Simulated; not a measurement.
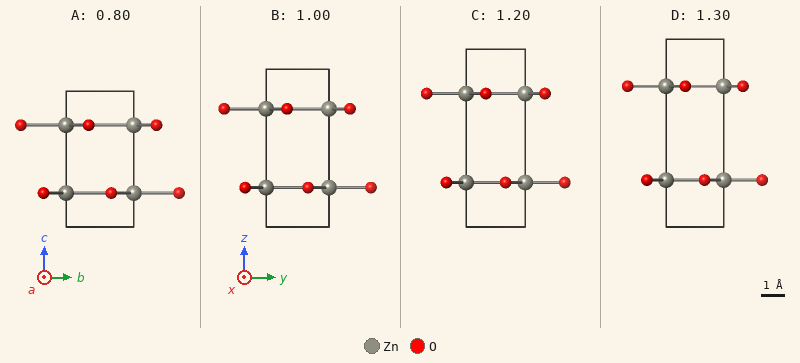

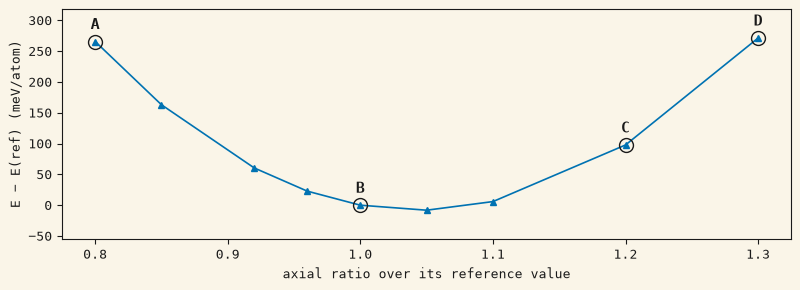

Energy scan for solid ZnO (P6_3/mmc), in which the ratio of the cell's length along z to its lengths across, counted as 1 for the reference, is changed at fixed volume (a c/a path), with the atoms kept at their fractional coordinates. x, y and z are the Cartesian axes of the input. The lettered frames are marked on the plot. The picture is a ball-and-stick view of the cell of the calculation, seen along the a axis.

All numbers below come from DFT PBEsol, scalar-relativistic, plane waves, PAW. (plane-wave cutoff 420 eV; k-point mesh 12 × 12 × 4; occupations gaussian; smearing width 0.05 eV; no spin polarisation). Energies (free energies at the smearing named) are counted from the cell as listed in its source, which wasn't relaxed.

Read off the main features of the energy profile.

Answer. Of the computed points the lowest is at the relative ratio 1.05, −8.1 meV/atom. At the ends of the scan the energy is 265.7 meV/atom (0.80) and 271.3 meV/atom (1.30). The unrelaxed reference is under a pressure of −4.5 GPa. The distortion keeps the space group P6_3/mmc. At the relative ratio 1.30 the cell of the drawing goes a 3.288 → 3.013 Å, b 3.288 → 3.013 Å, c 7.130 → 8.493 Å.

Timing: 9 of the runs behind this (PBEsol single point; inputs of 4 atoms) took 2.8 to 3.2 s of wall time each (median 3.1 s), on one thread (processor not recorded). The program was a development build.
